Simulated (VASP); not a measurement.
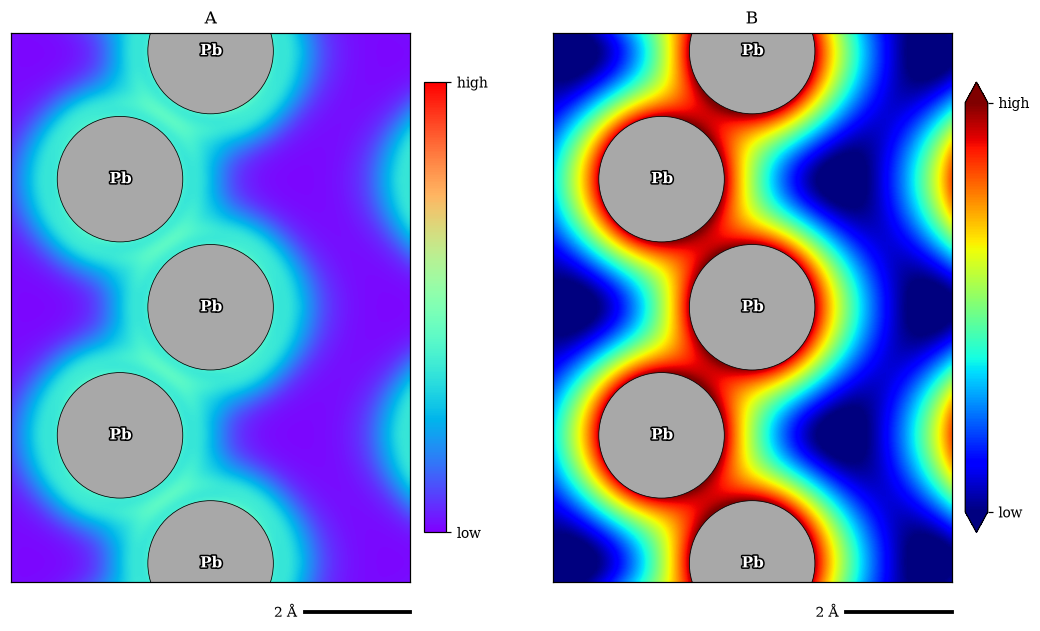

Pb: 2 fields on the (101) plane of the conventional cell, with unlabelled colour scales. Grey discs cover the atomic cores.

Space group Fd-3m; a cell that goes back to a database of computed crystals (as listed there, or changed since), not necessarily the ambient phase; computed pressure about 2 GPa in this cell.

Theory: Kohn-Sham DFT of a periodic cell, PBE, VASP PAW PBE potentials, recommended (VASP).

Which field does each panel show? The fields are: electron localisation function and valence pseudo-density.

Panel A: electron localisation function. Panel B: valence pseudo-density. From the grid: Pb–Pb (2.98 Å): the density is about 0.29 e/Å³ at the midpoint; the ELF is about 0.45 at the midpoint.

Time and hardware: the PBE single point behind this (2 atoms in its input) needed 21 s of wall time on one MPI rank of Intel Xeon 6975P-C (Granite Rapids). Command: `mpirun -np 1 vasp_std > vasp.out`. The host was shared with other jobs.
